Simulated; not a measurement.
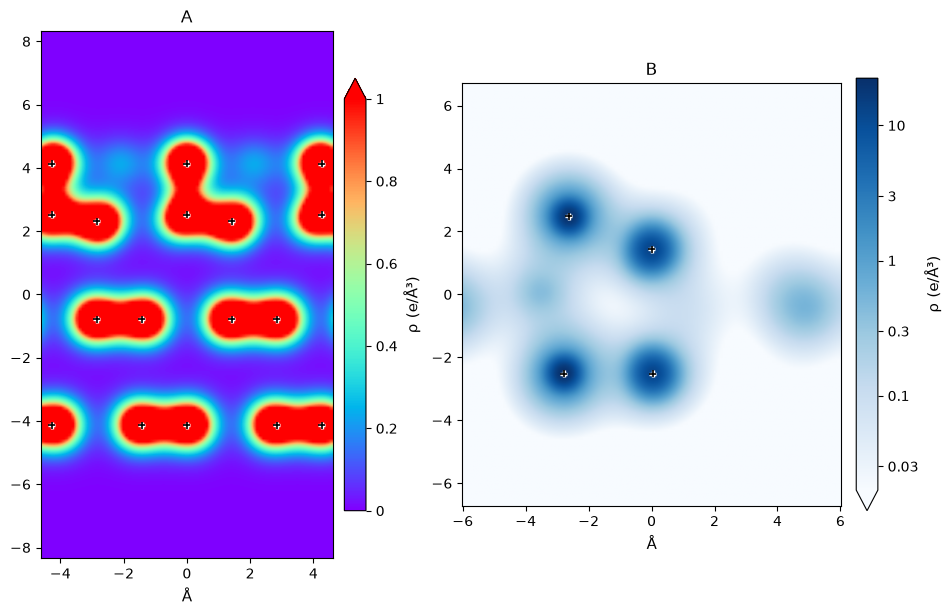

The valence pseudo-density of 2 systems, each on a plane through atoms (crosses mark nuclei in the plane).

These are results of an electronic-structure code, DFT PBE+D3(BJ), scalar-relativistic, plane waves, PAW, not measurements.

System 1: InSb (slab), the (11̄0) plane of the calculation cell, a cut from vacuum to vacuum. Not relaxed (largest force component 0.8 eV/Å).

System 2: C (slab), the (110) plane of the calculation cell, a cut from vacuum to vacuum. The program warned that a starting moment wasn't kept; spin-polarised, but the moments vanished.

```yaml
crystal:
  lattice:
    - [2.46505, 0.00000, 0.00000]
    - [-1.23252, 2.13480, 0.00000]
    - [0.00000, 0.00000, 25.69871]
  atoms:
    - { symbol: C, position: [0.66667, 0.33333, 0.33076] }
    - { symbol: C, position: [0.33333, 0.66667, 0.33082] }
    - { symbol: C, position: [0.33333, 0.66667, 0.46135] }
    - { symbol: C, position: [0.00000, 0.00000, 0.46149] }
    - { symbol: C, position: [0.00000, 0.00000, 0.58177] }
    - { symbol: C, position: [0.66667, 0.33333, 0.58997] }
    - { symbol: C, position: [0.66667, 0.33333, 0.65271] }
```

Match each panel to its system.

Panel A is system 2, C: the plane holds C. C–C (1.42 Å): the density is about 2 e/Å³ at the midpoint. Panel B is system 1, InSb: the plane holds In and Sb. In–Sb (2.83 Å): the density is about 0.34 e/Å³ at the midpoint.

Wall-clock times: PBE+D3(BJ) single point (12 atoms), 15 s on 4 threads of Arm Neoverse V2; PBE+D3(BJ) relaxation (7 atoms), 4.5 min on one thread of Arm Neoverse N1. Launch command of the longer: `dft run input.yaml --threads 1 --pin off --max-ram 2560MiB --backend cpu --events-out ev --progress --plain --runs-dir out`. The times give a sense of scale, and aren't a controlled comparison. The hosts were shared with other jobs. The program was a development build.
